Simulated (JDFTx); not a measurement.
## Energy of SrAl2Si2 along an even scaling of the cell

System: SrAl2Si2 (5 atoms in the cell).
Method: Kohn-Sham DFT of a periodic cell, PBEsol, PseudoDojo-SR-PBEsol-0.4.1-standard, no spin polarisation (JDFTx 1.7.0 (patched build)).

The 7 runs differ only in the geometry, by an even scaling of the cell at fixed fractional positions. The structure derives from a Materials Project entry.

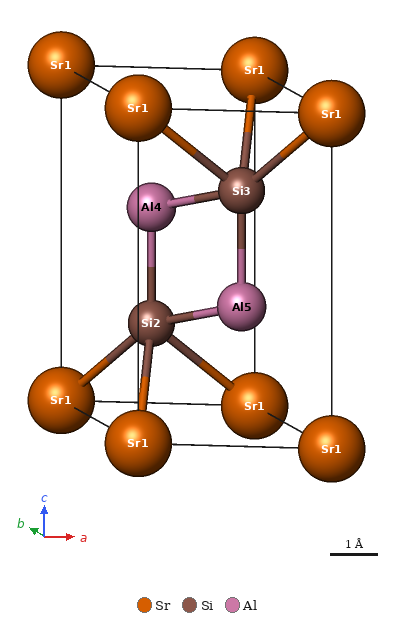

Figure 1. The structure of run 4 (ball-and-stick view of the cell of the calculation, seen slightly off an axis; atoms are numbered from 1 in the order of the input). An atom can appear more than once, as a periodic image.

**Input of run 4**
```
lattice \
    7.9186802154    -3.9593401077     0.0000000000 \
    0.0000000000     6.8577782309     0.0000000000 \
    0.0000000000     0.0000000000    14.0580800849
coords-type Lattice
ion Sr     0.0000000000     0.0000000000     0.0000000000 1
ion Si     0.3333333333     0.6666666667     0.2780626500 1
ion Si     0.6666666667     0.3333333333     0.7219373500 1
ion Al     0.3333333333     0.6666666667     0.6240955700 1
ion Al     0.6666666667     0.3333333333     0.3759044300 1

ion-species pseudo/Sr.upf
ion-species pseudo/Si.upf
ion-species pseudo/Al.upf
elec-cutoff 34 272
elec-ex-corr gga-PBEsol
kpoint-folding 7 7 4
elec-smearing Fermi 0.0018374661
elec-n-bands 18
electronic-SCF nIterations 100 energyDiffThreshold 1e-09
electronic-minimize nIterations 30 energyDiffThreshold 1e-7
forces-output-coords Cartesian

dump-name run.$VAR
dump End Ecomponents EigStats BandEigs Kpoints Forces Stress
```

Command:
```bash
jdftx -c 1 -i SrAl2Si2.in -o SrAl2Si2.out
```

Run 3 differs from it as follows:
```diff
-    7.9186802154    -3.9593401077     0.0000000000 \
-    0.0000000000     6.8577782309     0.0000000000 \
-    0.0000000000     0.0000000000    14.0580800849
+    7.8655331092    -3.9327665546     0.0000000000 \
+    0.0000000000     6.8117514867     0.0000000000 \
+    0.0000000000     0.0000000000    13.9637277113
```

**Results, with one run withheld**

```tsv
run	volume per atom (Å³)	free energy per atom, from the lowest run given (meV)	pressure (GPa)
1	21.268	7.63	3.18
2	21.720	0.94	1.58
3	22.173	?	?
4	22.625	0.00	−1.17
5	23.078	4.96	−2.34
6	23.530	13.08	−3.40
7	23.983	24.03	−4.35
```

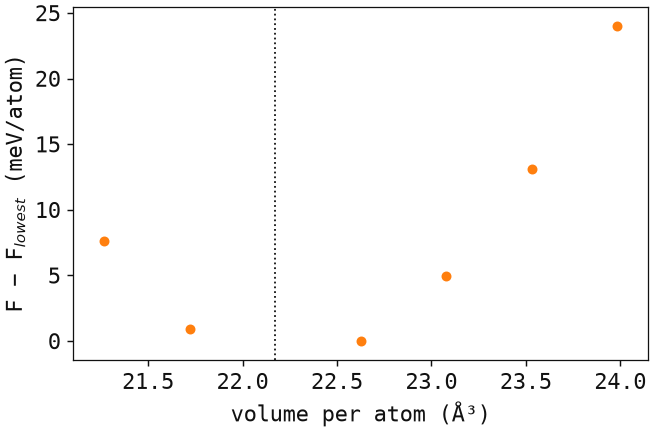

Figure 2. Free energy per atom of the runs given; the dotted line marks run 3.

Estimate the energy of run 3 from the others.

A cubic polynomial in V^(−2/3) (the Birch–Murnaghan form), fitted to the 6 runs given, misses them by at most 0.01 meV per atom. With x = V^(−2/3) − 0.12486 Å⁻², it reads F = 0.30708 − 2157.4 x + 6.4743e+05 x² + 2.5482e+05 x³ (meV per atom). At run 3 it gives −1.47 meV per atom, and the run itself gives −1.47. The slope of the fit gives a pressure −dF/dV of 0.14 GPa there, and the run prints 0.14 GPa. The fit has its minimum at 22.220 Å³ per atom, where V d²F/dV² gives 66.6 GPa. Cell shape and fractional positions are held, so this is the stiffness under even scaling; the relaxed bulk modulus wasn't computed.

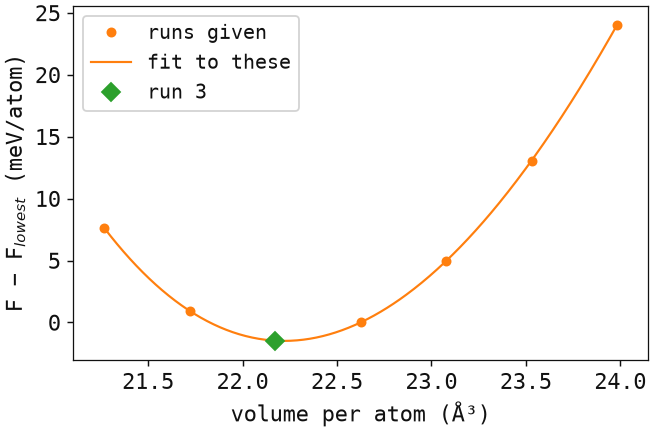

Figure 3. The fit and the withheld run.

**Some lines of the output (run 3)**
```
[...]
unit cell volume = 748.149
     Etot =      -43.1576104381296872
        F =      -43.1580209984997509
	HOMO-LUMO gap: +0.000985
	Optical gap  : +0.017345 at state 0 ( [ +0.000000 +0.000000 +0.000000 ] spin 0 )
```

Run times: 7 timed runs behind this (PBEsol equation of state; inputs of 5 atoms) took 2.1 to 2.3 min of wall time each (median 2.1 min), on one thread of AMD EPYC 9R45 (Zen 5). The hosts were shared, so the times are rough.
